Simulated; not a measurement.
System: MoBr3, space group Pmmn (No. 59), 16 atoms in the cell, a database entry, rescaled.

```xyz
16
Lattice="6.6060 0.0000 0.0000 0.0000 11.4420 0.0000 0.0000 0.0000 6.0701" Properties=species:S:1:pos:R:3 pbc="T T T"
Br    3.9088    6.8469    1.5175
Br    2.6972    4.5951    4.5526
Br    3.9088   10.3161    1.5175
Br    2.6972    1.1259    4.5526
Br    3.7588    2.8605    1.5175
Br    2.8472    8.5815    4.5526
Br    6.2400    2.8605    4.5526
Br    0.3660    8.5815    1.5175
Mo    1.6674    2.8605    0.0558
Mo    4.9386    8.5815    3.0909
Mo    1.6674    2.8605    2.9792
Mo    4.9386    8.5815    6.0143
Br    0.6078    4.6386    1.5175
Br    5.9982    6.8034    4.5526
Br    0.6078    1.0824    1.5175
Br    5.9982   10.3596    4.5526
```

DFT with r2SCAN, PAW plane waves, no spin polarisation, 5×3×6 k mesh, 500 eV cutoff.

What Bader charges does it give?

The Bader charges are Mo +1.33 e and Br −0.44 e. Electrons move from Mo to Br, 5.3 e a cell. Br has the largest basins, 33.4 Å³ on average, and Mo the smallest, 14.2 Å³.

The atoms aren't at rest in this cell (largest force 1.3 eV/Å), so the relaxed material can differ.

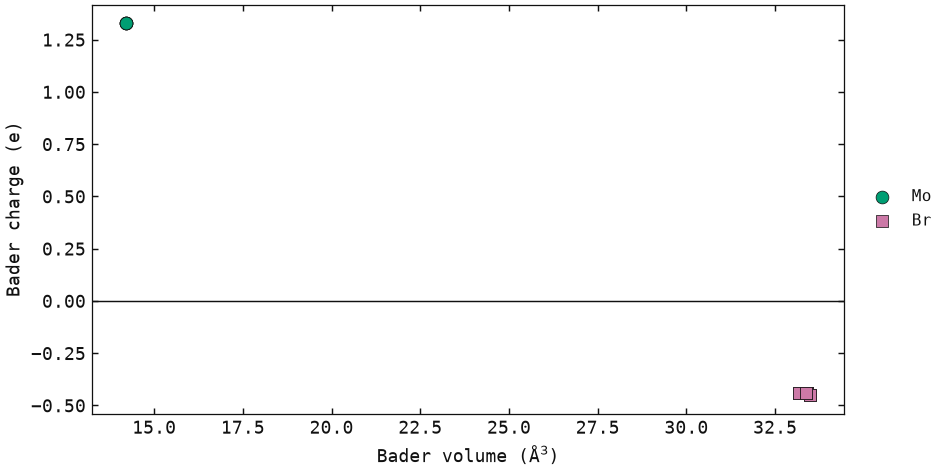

Bader charges of the atoms (positive: electrons lost), against the volumes of their basins.

Timing: the run behind this (16 atoms in its input) needed 6 min on one thread (processor not recorded). The program was a development build.
